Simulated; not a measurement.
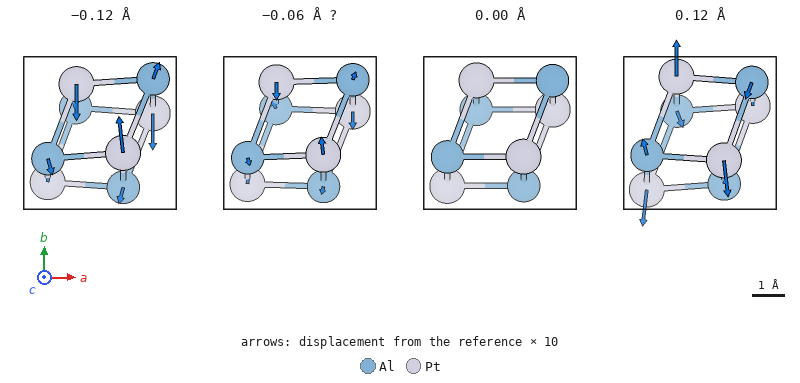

Energy scan for a crystal of AlPt (P2_13), in which a normal mode at the zone centre (one arbitrary combination within a set of 3 degenerate modes) is frozen in with the cell fixed, the amplitude being the largest displacement of an atom. The picture is a ball-and-stick view of the cell of the calculation, seen along the c axis. Blue arrows: displacements from the reference.

All numbers below come from DFT PBEsol, scalar-relativistic, plane waves, PAW. Set-up: plane-wave cutoff 420 eV; k-point mesh 8 × 8 × 8; occupations gaussian; smearing width 0.15 eV; no spin polarisation. Energies (free energies at the smearing named) are counted from the relaxed crystal.

| largest displacement (Å) | E − E(ref) (meV/cell) |
| --- | --- |
| −0.12 | 308 |
| −0.09 | 172 |
| −0.06 | ? |
| 0.00 | 0 |
| 0.03 | 19 |
| 0.09 | 172 |
| 0.12 | 308 |

> One row is withheld. What is its energy?

A straight line between the two neighbours gives 115 meV/cell. A cubic through the four nearest rows (−0.12, −0.09, 0.00, 0.03) gives, with Lagrange weights, (−0.3000)(308) + (1.0000)(172) + (0.5000)(0) + (−0.2000)(19) = 76 meV/cell. The calculation gives 76 meV/cell, so the cubic is right to the digits shown and the straight line 39 meV/cell too high, as the curve bends upwards here.

The whole profile:

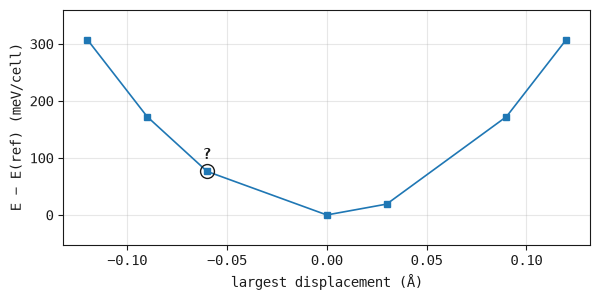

Wall-clock times, where recorded: PBEsol single point (7 runs, 8 atoms), 20 s to 2 min each; PBEsol phonon run, 7.9 min. They ran on 2 threads of Arm Neoverse N1. Launch command: `dft run input.yaml --threads 2 --pin off --max-ram 5120MiB --backend cpu --events-out ev --progress --plain --runs-dir out`. Each time covers all that its run computed. The hosts were shared, and the program was a development build.
